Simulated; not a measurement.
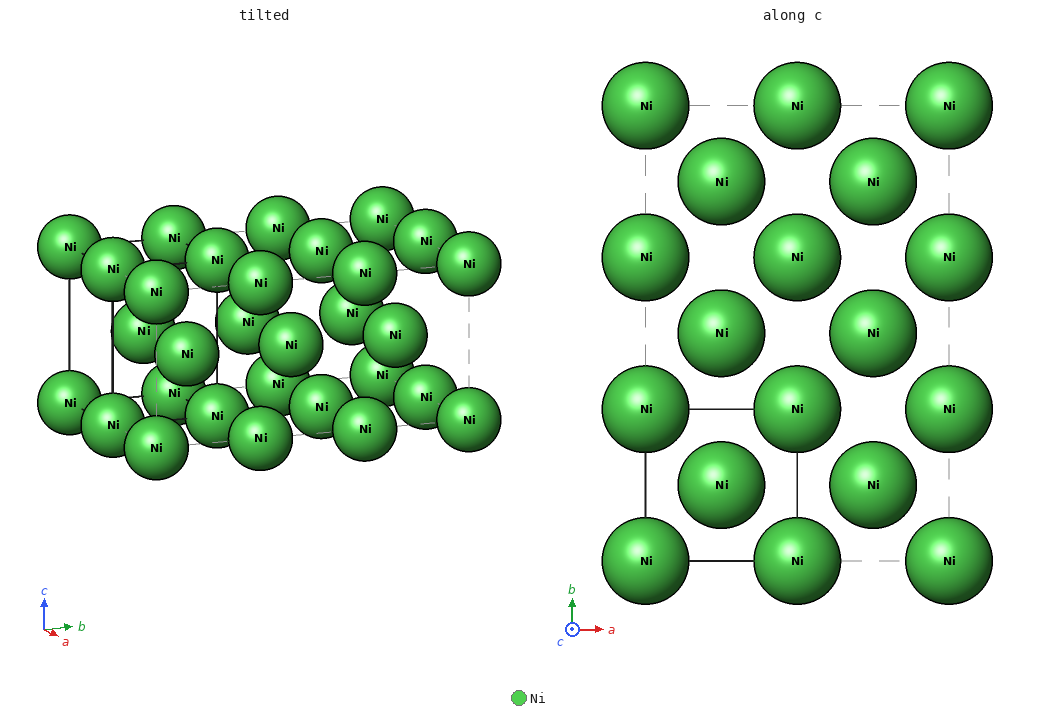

A spheres-only rendering, viewed slightly off an axis and along the c axis. The simulation cell (solid box) is repeated to 2×3×1 cells.

The input file of the run:
```yaml
crystal:
  lattice:
    - [0.0, -1.7592606532, -1.7592606532]
    - [0.0, 1.7592606532, -1.7592606532]
    - [3.5185213065, 0.0, 0.0]
  atoms:
    - { symbol: Ni, position: [0.5, 0.5, 0.5], spin: 0.75 }
    - { symbol: Ni, position: [0.0, 0.0, 0.0], spin: 0.75 }
basis:
  ecutwfc: 420
kpoints:
  mp_grid: { grid: [14, 14, 10] }
hamiltonian:
  xc: pbe
scf:
  occupations: { method: gaussian, width: 0.15 }
output:
  forces: true
  stress: true
  eigenvalues: true
  populations: true
magnetization:
  spin_polarized: true
```
Run as:
```sh
dft run input.yaml --threads 2 --pin off --max-ram 5120MiB --backend cpu --events-out ev --progress --plain --runs-dir out
```

The calculation used an electronic-structure code, DFT PBE, scalar-relativistic, plane waves, PAW, with a cutoff energy of 420 eV, k-grid 14×14×10, Gaussian smearing of 0.15 eV, collinear spins.

**Classify it as metallic or gapped, with the value.**

No gap: in this calculation bands cross the Fermi level.

**What is the computed pressure?**

The computed pressure is 0.1 GPa, close to zero.

**Does it come out magnetic?**

Yes: the net moment is 1.3 μB and the absolute magnetisation 1.4 μB for the cell drawn.

Starting structure: a structure as deposited in the Crystallography Open Database. Earlier steps of the study, as a rule a relaxation of our own, may have changed the cell and positions, so they can lie some per cent off the listed ones. A calculation with the program used it as input.

Cost: the PBE single point behind this (2 atoms in its input) took 9.5 s on 2 threads of Arm Neoverse V2, with a peak memory of 0.45 GiB. The host was shared, so the time is rough. The program was a development build.
